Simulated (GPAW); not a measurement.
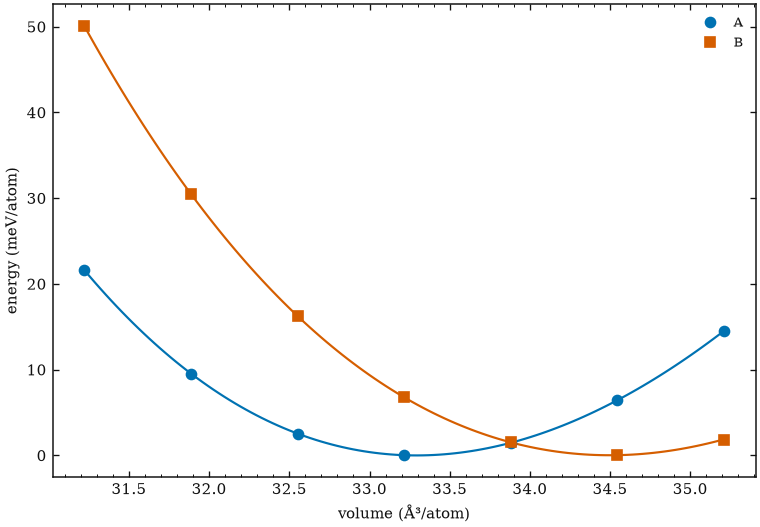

The figure compares two calculations of the energy against volume, each curve from its own zero. The first is for HgTe, space group F-43m (No. 216).

The cell holds 2 atoms.

Calculation (GPAW 26.7.0): PAW DFT in plane waves, on a grid or in atomic orbitals, no spin polarisation; energies at scaled volumes of the given cell, shape and fractions fixed, counted from the fit's minimum, third-order Birch-Murnaghan fit. Level: LDA.

| setting | value |
| --- | --- |
| k mesh | 6×6×6 |
| occupations | Fermi–Dirac |
| smearing width | 0.05 eV |
| potentials | PAW data sets made by gpaw setup for the functional |
| wave cutoff | 600 eV |
| program settings | basis pw |

In the second, the level changes from LDA to PBEsol. The second calculation uses k mesh 7×7×7.

### Which of A and B is the second calculation, and what did the change do?

B. The equilibrium volume rises from 33.29 to 34.50 Å³/atom (+3.6 %) and the bulk modulus falls from 47.2 to 42.1 GPa (−11 %).

For both, limits of the calculation: spin-orbit coupling left out, heavy elements.

V0 and the bulk modulus come from third-order Birch–Murnaghan fits.

Wall-clock times with 2 atoms in the input: LDA equation of state, 38 s on one thread of AMD EPYC 9R45 (Zen 5); PBEsol equation of state, 2.3 min on one thread of Arm Neoverse V1. Each time covers all that its run computed. The hosts were shared, so the times are rough.
